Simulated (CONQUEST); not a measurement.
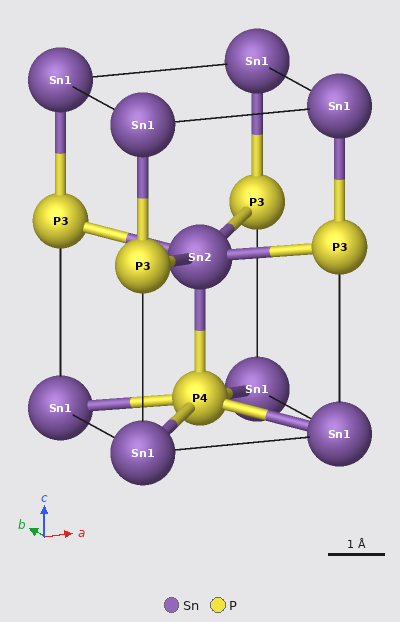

Figure 1. The structure as given in the input (ball-and-stick view of the cell of the calculation, seen slightly off an axis; atoms are numbered from 1 in the order of the input). Near neighbours in the crystal (not all of them lie inside the picture): Sn has 5 P at 2.59 to 2.73 Å; P has 5 Sn at 2.59 to 2.73 Å.

Run report: SnP, single-point calculation at one volume of an equation of state

The run: single-point calculation at one volume of an equation of state of SnP (I4mm, 4 atoms in the cell). Method and program: Kohn-Sham DFT of a periodic cell, PBE, PseudoDojo NC PBE, no spin polarisation (CONQUEST 1.3).

The structure derives from a Materials Project entry. It belongs to a series of runs on one base structure; here: volume scaled by 0.98.

Input file:
```
IO.Title SnP
IO.Coordinates coords.dat
IO.FractionalAtomicCoords T
IO.Iprint 2
IO.Iprint_init 1
General.NumberOfSpecies 2
General.PseudopotentialType hamann
AtomMove.TypeOfRun static
AtomMove.FullStress T
Grid.PointsAlongX 36
Grid.PointsAlongY 36
Grid.PointsAlongZ 60
DM.SolutionMethod diagon
Diag.MPMesh T
Diag.GammaCentred T
Diag.MPMeshX 7
Diag.MPMeshY 7
Diag.MPMeshZ 5
Diag.kT 0.00183747
minE.SCTolerance 1e-6
SC.MaxIters 100
IO.AtomChargeOutput T
%block ChemicalSpeciesLabel
1 118.710 Sn
2 30.970 P
%endblock
```

Launch command:
```bash
Conquest
```

The program's output:
```
Simulation cell dimensions:     7.2091 a0 x     7.2091 a0 x    11.3938 a0

      Atomic coordinates (a0)
         Atom         X         Y         Z  Species
            1    0.0000    0.0000    0.0069        1
            2    3.6046    3.6046    5.7038        1
            3    0.0000    0.0000    6.5103        2
            4    3.6046    3.6046    0.8134        2

         Monkhorst-Pack mesh:   7 x   7 x   5 gamma-centred
        This calculation includes non-local pseudopotentials,
         with a maximum core radius of      7.58370955

    Job title: SnP
    Job to be run: static calculation

    Ground state search:
      Support functions represented with PAO basis
      1:1 PAO to SF mapping
      Non-spin-polarised electrons
      Solving for the K matrix using diagonalisation
      Using Fermi-Dirac smearing

    Integration grid size:     36 x   36 x   60

    Integration grid spacing:  0.200 a0 x 0.200 a0 x 0.190 a0

    Number of species:  2
    --------------------------------------------------------
    |   #  mass (au)  Charge (e)  SF Rad (a0)  NSF  Label  |
    --------------------------------------------------------
    |   1    118.710      14.000        7.810   18  Sn     |
    |   2     30.970       5.000        7.009   13  P      |
    --------------------------------------------------------
          SCF tolerance:                 0.00000100
          SCF iterations:               100

    The functional used will be GGA PBE96

           radial cut-off to be used is taken to be max PAO cut-off radius for this species:    7.583710

           greatest ang. mom. for making density from PAOs:  2

           radial cut-off to be used is taken to be max PAO cut-off radius for this species:    6.725484

           greatest ang. mom. for making density from PAOs:  2
    Minimum blocs/proc is     1215. Maximum blocs/proc is     1215
    set_atom_dens: In set_atomic_density, electrons :      38.000000000000
 matrix_size & matrix_size_padH =           62          62

    Screened ion int: energy:    -127.924142372396 Ha

    new_SC_potl: Starting.  Tolerance:  0.10000E-05

    PulayMixSC: Starting Pulay mixing, A_up =  0.500 A_dn =  0.500
    PulayMixSC: Spin non-polarised calculation.
          Harris-Foulkes Energy            :      -171.447735434887534 Ha
          GroundState Energy (E-(1/2)TS)   :      -171.447952112216853 Ha
          Free Energy (E-TS)               :      -171.448168789546173 Ha
          DFT Total Energy                 :      -171.403090895283725 Ha
          Total number of electrons        :        37.999999999998408
    PulayMixSC: Pulay iteration     1 residual:              0.21017E-02
          Harris-Foulkes Energy            :      -171.428381109106823 Ha
          GroundState Energy (E-(1/2)TS)   :      -171.428667719090726 Ha
          Free Energy (E-TS)               :      -171.428954329074628 Ha
          DFT Total Energy                 :      -171.427025062530504 Ha
          Total number of electrons        :        38.000020896674904
    PulayMixSC: Pulay iteration     2 residual:              0.73568E-03
          Harris-Foulkes Energy            :      -171.427815915972815 Ha
          GroundState Energy (E-(1/2)TS)   :      -171.428093516621004 Ha
          Free Energy (E-TS)               :      -171.428371117269222 Ha
          DFT Total Energy                 :      -171.427814301169121 Ha
          Total number of electrons        :        38.000030883484357
    PulayMixSC: Pulay iteration     3 residual:              0.32498E-03
          Harris-Foulkes Energy            :      -171.427832459809139 Ha
          GroundState Energy (E-(1/2)TS)   :      -171.428110412674243 Ha
          Free Energy (E-TS)               :      -171.428388365539320 Ha
          DFT Total Energy                 :      -171.427829619848666 Ha
          Total number of electrons        :        38.000040861424694
    PulayMixSC: Pulay iteration     4 residual:              0.43271E-04
          Harris-Foulkes Energy            :      -171.427830971050014 Ha
          GroundState Energy (E-(1/2)TS)   :      -171.428108827345625 Ha
          Free Energy (E-TS)               :      -171.428386683641264 Ha
          DFT Total Energy                 :      -171.427830955694333 Ha
          Total number of electrons        :        38.000041488282221
    PulayMixSC: Pulay iteration     5 residual:              0.34451E-05
          Harris-Foulkes Energy            :      -171.427830746656355 Ha
          GroundState Energy (E-(1/2)TS)   :      -171.428108612142211 Ha
          Free Energy (E-TS)               :      -171.428386477628067 Ha
          DFT Total Energy                 :      -171.427830747244570 Ha
          Total number of electrons        :        38.000041133555342
    PulayMixSC: Pulay iteration     6 residual:              0.94901E-06
    PulayMixSC: Reached SCF tolerance of  0.94901E-06 after      6 iterations
      | Number of electrons      =        38.000041
      |* band energy as 2Tr[K.H] =       -25.817921799149964 Ha
      |  screened ion-ion energy =      -127.924142372395707 Ha
      |  Ha correction           =         0.881659795423208 Ha
      |  XC correction           =       -18.567422924293673 Ha
      | GS Energy as E-(1/2)TS   =      -171.428108612142211 Ha
      | Free Energy as E-TS      =      -171.428386477628067 Ha
      |* Harris-Foulkes energy   =      -171.427830746656355 Ha
      |* DFT total energy        =      -171.427830747244570 Ha
      |  estimated accuracy      =         0.000000000588216 Ha

    force: Forces on atoms (Ha/a0)
    force:  Atom   X              Y              Z
    force:     1  -0.0000000000   0.0000000000   0.0042550247
    force:     2   0.0000000000   0.0000000000   0.0042550247
    force:     3   0.0000000000   0.0000000000  -0.0041175337
    force:     4   0.0000000000  -0.0000000000  -0.0041175337

    force: Maximum force :        0.00425502(Ha/a0) on atom         1 in z direction
    force: Force Residual:        0.00418684 Ha/a0
    force: Total stress:         -4.71011009     0.00000000     0.00000000 GPa
                             0.00000000    -4.71011009     0.00000000
                             0.00000000     0.00000000    -2.88050282
    force: Average pressure:      4.10024100 GPa

    force: Finished force
    get_E_and_F: Change in energy during last step of electronic optimisation:  0.22439E-06

    BIBLIOGRAPHY: Please consider citing the following references in the conquest.bib file

    CONQUEST:         Bowler2002pt, Miyazaki2004, Nakata2020
    Basis:            Bowler2019
    DM:               Bowler:2006xr
    Pseudopotentials: Hamann2013, Bowler2019
    XC functional:    Perdew1996
```

File coords.dat:
```
    7.2091301369     0.0000000000     0.0000000000
    0.0000000000     7.2091301369     0.0000000000
    0.0000000000     0.0000000000    11.3938054332
4
  0.0000000000   0.0000000000   0.0006089000 1 T T T
  0.5000000000   0.5000000000   0.5006089000 1 T T T
  0.0000000000   0.0000000000   0.5713921000 2 T T T
  0.5000000000   0.5000000000   0.0713921000 2 T T T
```

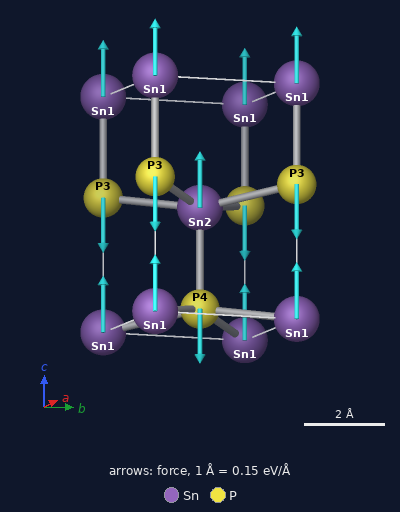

Figure 2. Forces on the atoms as teal arrows (ball-and-stick view of the cell of the calculation, seen at an oblique angle; atoms are numbered from 1 in the order of the input). The largest act on Sn1, Sn2 (0.22 eV/Å); P3, P4 (0.21 eV/Å). The geometry is not a stationary point of this energy.

Key numbers:

| quantity | value |
| --- | --- |
| outcome | converged |
| space group (tolerance 0.01 Å) | I4mm (107) |
| electrons treated | 38 |
| free energy | −4664.8040 eV |
| Fermi energy | −4.408 eV |
| gap on the k-point mesh | none (metallic) |
| pressure | 4.10 GPa |
| largest force (length of the vector) | 0.219 eV/Å |
| hardware | 1 thread of Intel Xeon (Granite Rapids), 192 GiB of memory available, shared host |
| wall time | 57 s |
| peak memory | 0.59 GiB |
